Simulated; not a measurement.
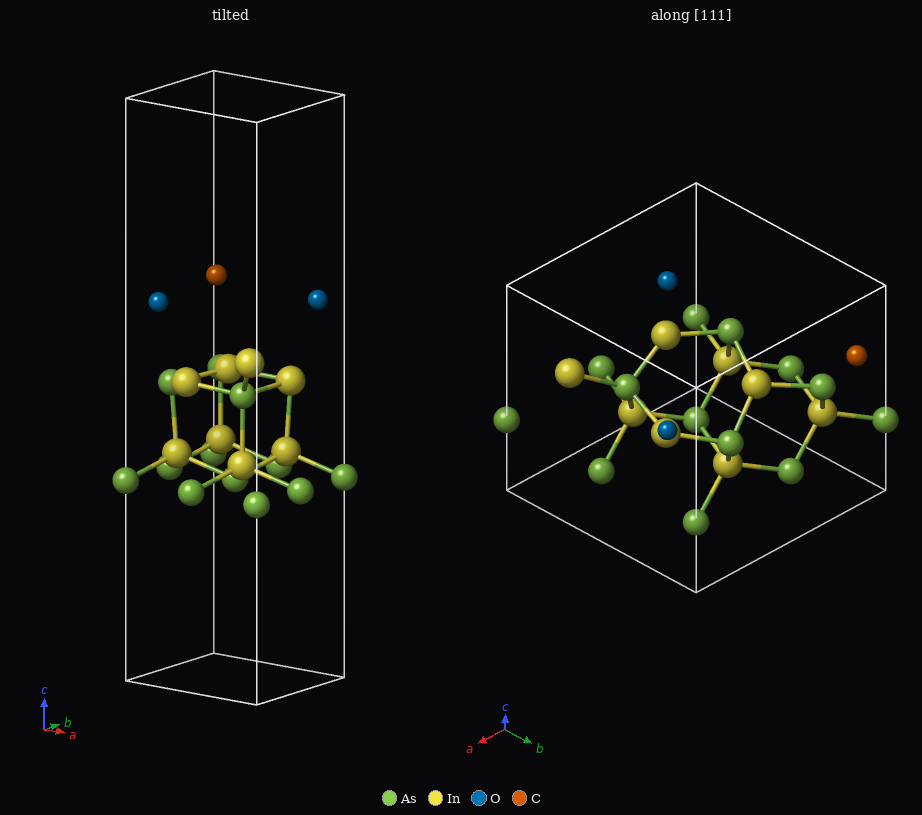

Ball-and-stick drawing of the structure, looking slightly off an axis and along [111]. The lines enclose the simulation cell; boundary atoms appear with their images.

Composition: In₈As₈CO₂. With Z = 1, the cell contains 8 In, 8 As, 1 C, 2 O. Each O has one C. Each C is bonded to two O in a linear arrangement.

The model was built from a structure based on an entry of the Crystallography Open Database, from which, or from its relaxed cell, a slab was cut and an adsorbate added. Earlier steps of the study, as a rule a relaxation of our own, may have changed the cell and positions, so they can lie some per cent off the listed ones. It was run through an electronic-structure code as a DFT input.

Cost: the PBE+D3(BJ) single point behind this (19 atoms in its input) took 49 s of wall time on 4 threads of Arm Neoverse V1, with a peak memory of 3.9 GiB. The host was shared, and the program was a development build.
